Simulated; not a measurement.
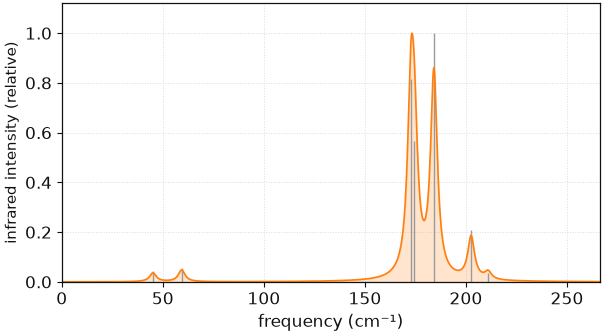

Plotted: infrared spectrum of the zone-centre phonons. Lines are broadened by Lorentzians of 4 cm⁻¹ full width; the spectrum is scaled to its strongest line. These are zero-field (TO) frequencies; inactive modes don't show.

Calculation: perturbation theory at the zone centre of a relaxed insulator, optical modes (intensities summed over a level), dielectric tensors and Born charges, a negative frequency is imaginary, spin-unpolarised plane waves. Level: PBEsol.

Q: For which of these solids was it computed?
A. RbAlF₄, P4/mmm (No. 123), 14.1 Å³/atom
B. ZrO₂, P4_2/nmc (No. 137), 11.1 Å³/atom
C. CaBr₂, Pnnm (No. 58), 31.9 Å³/atom
D. BaHCl, P4/nmm (No. 129), 22.2 Å³/atom

A: C, CaBr₂: strongest line at 184.2, highest clear line at 202.6 cm⁻¹. The others give: BaHCl, strongest line at 748.1, highest clear line at 888.9 cm⁻¹; RbAlF₄, strongest line at 313.9, highest clear line at 654.9 cm⁻¹; ZrO₂, strongest line at 434.2, highest clear line at 434.2 cm⁻¹.

For BaHCl, limits of the calculation: empty bands loosely converged; reference bands not vouched for.

Cost: 4 timed runs behind this (PBEsol phonon) took 56 s to 2 min of wall time each, on 2 threads of AMD EPYC 7R13 (Zen 3), plus one NVIDIA H100 GPU for one of the runs. The hosts were shared, so the times are rough. The program was a development build.
